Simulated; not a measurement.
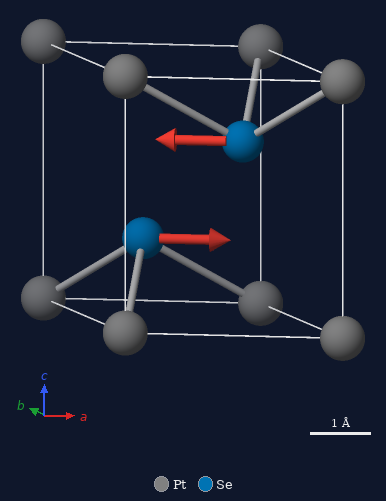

The lowest optical mode of a crystal of PtSe₂ relaxed at 16 GPa, space group P-3m1 (No. 164), at the zone centre. The red arrows are the displacements of the atoms (eigenvector over the root of the mass), of arbitrary overall length and sign. A ball-and-stick model of the cell of the calculation, seen slightly off an axis.

Computed with DFT PBEsol, scalar-relativistic, plane waves, PAW.

Input
```yaml
crystal:
  lattice:
    - [3.6764748093, 0.0, 0.0]
    - [-1.8382374046, 3.1839205812, 0.0]
    - [0.0, 0.0, 4.364391333]
  atoms:
    - { symbol: Pt, position: [0.0, 0.0, 0.0] }
    - { symbol: Se, position: [0.3333333333, 0.6666666667, 0.28557697] }
    - { symbol: Se, position: [0.6666666667, 0.3333333333, 0.71442303] }
basis:
  ecutwfc: 420
kpoints:
  mp_grid: { grid: [12, 12, 8] }
hamiltonian:
  xc: pbesol
scf:
  occupations: { method: fermi_dirac, width: 0.15 }
output:
  eigenvalues: true
phonons:
  method: dfpt
  eigenvectors: true
```

Launched with:
```bash
dft run input.yaml --threads 1 --pin off --max-ram 3072MiB --backend cpu --events-out ev --progress --plain --runs-dir out
```

The frequencies depend somewhat on the k-mesh and the smearing.

Is the structure stable against all modes at this point?

Yes: this softest mode has a real frequency, and so have all others here. That speaks for this wave vector alone: the rest of the zone wasn't checked in this run. This is the E_g mode (doubly degenerate; one member of the set is drawn) at 5.24 THz, the lowest optical level, Raman-active by symmetry. The Pt atoms stay at rest; all motion is along a; atoms of one kind move against one another, with no net shift of their sublattice.

Limits of the set-up: layers or molecules are held without a dispersion correction, so any spacing between them is unreliable.

The PBEsol phonon run behind this took 3.9 min (wall time) on one thread of Arm Neoverse V2, with a peak memory of 1.7 GiB. The host was shared with other jobs. The program was a development build.
